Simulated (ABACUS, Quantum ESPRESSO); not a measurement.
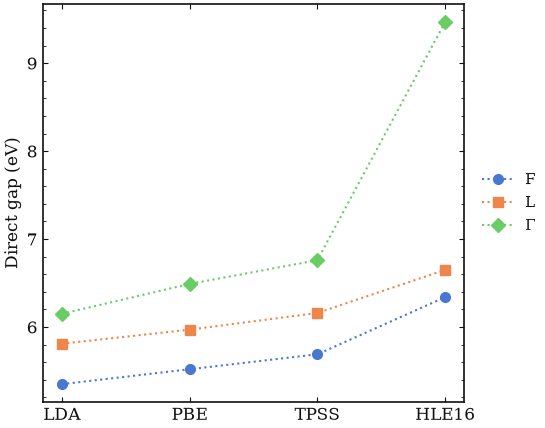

Direct gap at each named k point, by several methods on one cell of BN, space group R3m (No. 160), 2 atoms in the primitive cell; a = 2.485 Å, c = 10.051 Å (hexagonal axes). All runs are without spin-orbit coupling and carry no moments. In reduced coordinates of the cell that was run, F is (0.5, 0.5, 0) and L is (0.5, 0, 0). The cell is at 8 GPa in PBE. The smallest gap is indirect or lies off these points.

| method | program | F (eV) | L (eV) | Γ (eV) |
| --- | --- | --- | --- | --- |
| LDA | Quantum ESPRESSO | 5.35 | 5.81 | 6.15 |
| PBE | Quantum ESPRESSO | 5.52 | 5.97 | 6.49 |
| TPSS | ABACUS | 5.69 | 6.16 | 6.76 |
| HLE16 | ABACUS | 6.34 | 6.65 | 9.47 |

> Estimate the r2SCAN values. It was run as: r2SCAN, SG15 PBE 1.2, 8×8×8 k mesh, 1197 eV cutoff, Fermi-Dirac smearing of 0.05 eV (Quantum ESPRESSO 7.5).

r2SCAN gives 6.11 eV at F, 6.66 eV at L and 6.87 eV at Γ, which is +0.59 eV from PBE at F.

> Does r2SCAN open these direct gaps by one amount over PBE?

The shifts are +0.59 eV at F, +0.69 eV at L and +0.38 eV at Γ, and at points that aren't plotted +0.76 eV (Z): over the named points that both runs hold, a spread of 0.38 eV on a mean of 0.61 eV, so one shift doesn't describe them.

> How do the methods rank at F?

From low to high: LDA 5.35, PBE 5.52, TPSS 5.69, r2SCAN 6.11, HLE16 6.34 eV.

Settings. LDA: GBRV 1.5 LDA, 12×12×12 k mesh, 612 eV cutoff, Fermi-Dirac smearing of 0.05 eV (Quantum ESPRESSO 7.5). PBE: SSSP 1.3 efficiency PBE, 12×12×12 k mesh, 816 eV cutoff, Fermi-Dirac smearing of 0.05 eV (Quantum ESPRESSO). TPSS: SG15 ONCV 1.2 PBE, 8×8×8 k mesh, 1320 eV cutoff, Fermi-Dirac smearing of 0.05 eV (ABACUS 3.10.1). HLE16: SG15 ONCV 1.2 PBE, 10×10×10 k mesh, 1143 eV cutoff, Fermi-Dirac smearing of 0.05 eV (ABACUS 3.10.1).

These are five of the 11 methods that were run on this cell. The runs come from different programs and meshes, which adds differences of its own. The usual form of BN is layered hexagonal. LDA, GGA and most meta-GGA functionals understate gaps. TPSS, r2SCAN and HLE16: the potentials were made for another functional. HLE16: the potentials were made for a functional far from this one. Over all k points computed the smallest gap is 4.12 eV in LDA, 4.33 eV in PBE, 4.48 eV in TPSS, 4.91 eV in r2SCAN and 5.34 eV in HLE16. In reduced coordinates of the cell that was run, Z is (0.5, 0.5, 0.5).

Wall-clock times with 2 atoms in the input: LDA single point in Quantum ESPRESSO, 12 s on 2 MPI ranks; PBE single point in Quantum ESPRESSO, 28 s on one thread; r2SCAN single point in Quantum ESPRESSO, 77 s on 4 MPI ranks. They ran on various AMD EPYC, Arm Neoverse and Intel Xeon processors. Each time covers all that its run computed. The hosts were shared with other jobs.
